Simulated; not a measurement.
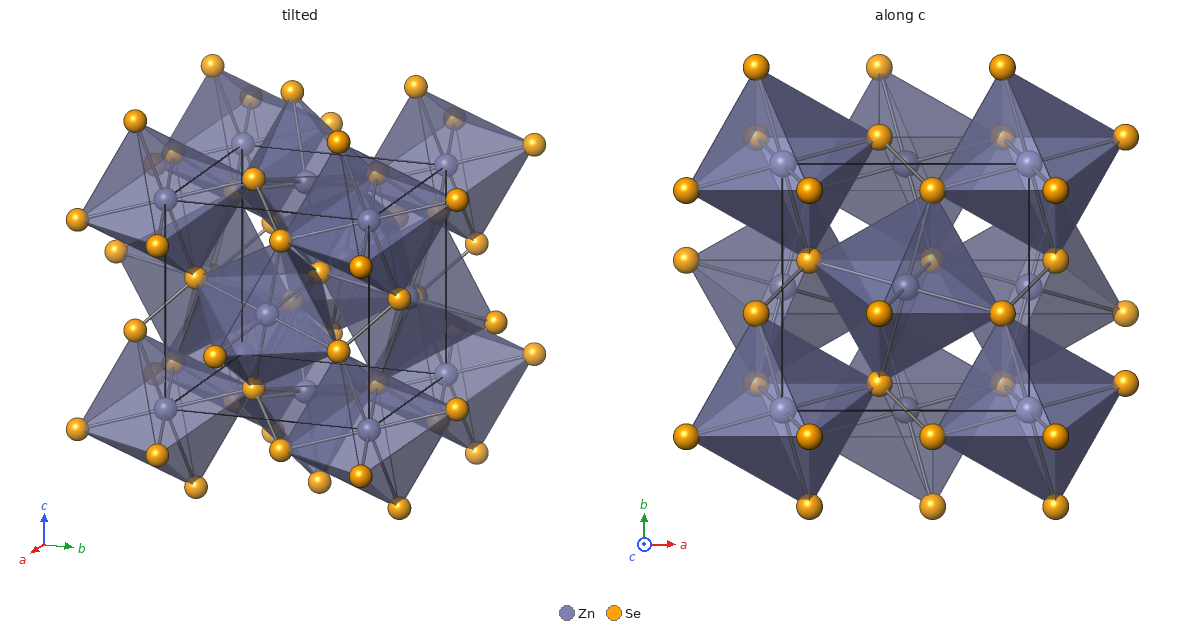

View slightly off an axis and along the c axis, drawn as a polyhedral model. The outline marks the conventional unit cell. Some atoms of the next cells are drawn as well.

ZnSe2, pyrite, space group Pa-3 (No. 205), a = 6.308 Å, b = 6.308 Å, c = 6.308 Å, α = 90.00°, β = 90.00°, γ = 90.00°. It derives from a structure listed in the Materials Project. Earlier steps of the study may have refined or changed the cell and positions. A calculation with the program used it as input.

This one geometry was computed with an electronic-structure code (DFT, plane waves, PAW) at five levels of theory: PBE, PBE0, PBE with spin-orbit coupling, HSE06 and r2SCAN. It was relaxed beforehand with r2SCAN.

### Which level gives the highest pressure at this volume, and what does that say about its equilibrium volume?

Highest: PBE (1.9 GPa) and PBE with spin-orbit coupling (2.0 GPa), which points to the largest equilibrium volume. Lowest, with the smallest volume: PBE0 (0.1 GPa), HSE06 (0.2 GPa) and r2SCAN (0.0 GPa). Levels within 0.5 GPa of each other can't be told apart.

### How does the band gap change with the level of theory?

PBE with spin-orbit coupling: a gap of 0.74 eV, indirect; PBE: a gap of 0.76 eV, indirect; r2SCAN: a gap of 1.15 eV, indirect; HSE06: a gap of 1.69 eV, indirect; PBE0: a gap of 2.31 eV, indirect.

### Collect the results in a table.

| level | cutoff (eV) | k-mesh of the run's cell | gap (eV) | pressure (GPa) |
| --- | --- | --- | --- | --- |
| PBE | 420 | 4×4×4 | 0.76 | 1.9 |
| PBE0 | 420 | 2×2×2 | 2.31 | 0.1 |
| PBE with spin-orbit coupling | 420 | 4×4×4 | 0.74 | 2.0 |
| HSE06 | 420 | 2×2×2 | 1.69 | 0.2 |
| r2SCAN | 500 | 4×4×4 | 1.15 | 0.0 |

Gaps are taken on the k-mesh, the band path or extra points of each run.

Cost: 5 timed runs behind this (inputs of 12 atoms) needed 6.1 to 49 s of wall time each (median 15 s), on one NVIDIA H100 GPU, with 2 threads of AMD EPYC 7R13 (Zen 3). For example: r2SCAN single point, 6.1 s; PBE band structure, 7.8 s; PBE0 single point, 43 s; HSE06 single point, 49 s. This isn't a like-for-like benchmark. The hosts were shared with other jobs. The program was a development build.
